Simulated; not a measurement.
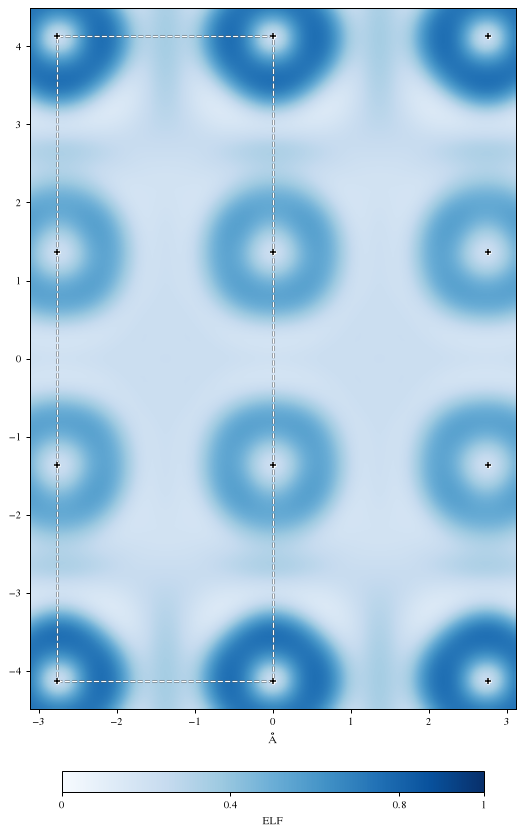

The ELF on a plane through atoms (crosses mark nuclei in the plane).

These are results of an electronic-structure code, DFT PBE, scalar-relativistic, plane waves, PAW, not measurements.

Candidates:
A. MoPd₂, a = 2.76 Å, b = 3.97 Å, c = 8.27 Å, α = 90.00°, β = 90.00°, γ = 90.00°. Space group Immm; a structure from a database of computed crystals, not necessarily the ambient phase; computed without spin polarisation.
B. Y₃Co, a = 5.22 Å, b = 5.22 Å, c = 25.47 Å, α = 90.00°, β = 90.00°, γ = 120.00°. Space group R-3m; started from the BiF3 (D0_3) prototype, which need not be the ambient phase; spin-polarised.

**Which candidate gave the map?**

Candidate A: MoPd₂ on the (010) plane of the conventional cell, which holds Mo and Pd. Pd–Pd (2.76 Å): the ELF is about 0.20 at the midpoint: no shared electron pair shows on this line. Mo–Mo (2.76 Å): the ELF is about 0.35 at the midpoint.

Wall-clock times: PBE single point (3 atoms), 64 s; PBE cell relaxation (8 atoms), 8.4 min. They ran on one thread of Intel Xeon at 2.5 GHz (Skylake/Cascade Lake). Each time covers all that its run computed. The hosts were shared, and the program was a development build.
